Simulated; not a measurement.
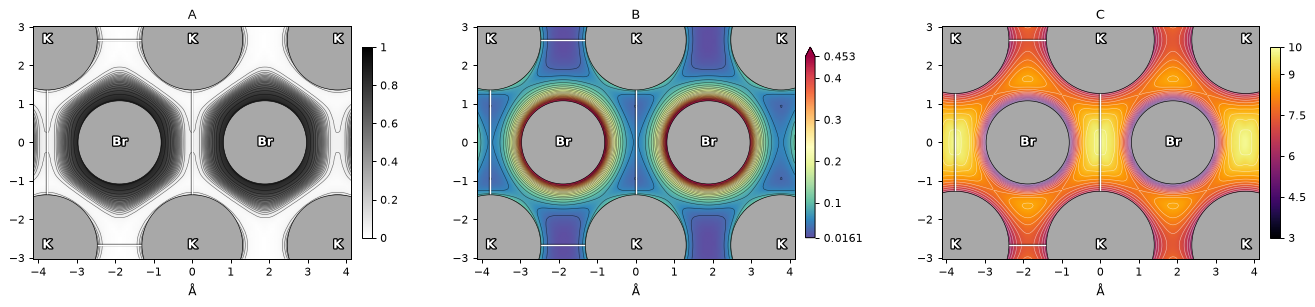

KBr: 3 fields on the (11̄0) plane of the conventional cell, with unlabelled colour scales. Grey discs cover the atomic cores.

Space group Pm-3m; a cell that goes back to a database of computed crystals (as listed there, or changed since), not necessarily the ambient phase; started from the database structure prototype, which need not be the ambient phase; changed on purpose from its base cell (hydrostatic strain -5.0%); computed pressure about 4 GPa in this cell.

Method: DFT, r2SCAN, plane waves, PAW.

### Which field does each panel show? The fields are: electron localisation function, electrostatic potential energy of an electron and valence pseudo-density.

Panel A: electron localisation function. Panel B: valence pseudo-density. Panel C: electrostatic potential energy of an electron (low next to the atoms, rising into the space between them). From the grid: K–Br (3.27 Å): ρ is about 0.09 e/Å³ halfway, with its minimum of 0.08 e/Å³ about 1.5 Å from K; the ELF is about 0.10 at the midpoint (a largely ionic contact).

Time and hardware: the r2SCAN single point behind this (2 atoms in its input) needed 0.58 s of wall time on 4 threads of AMD EPYC 9R45 (Zen 5), with a peak memory of 0.46 GiB. The host was shared, so the time is rough. The program was a development build.
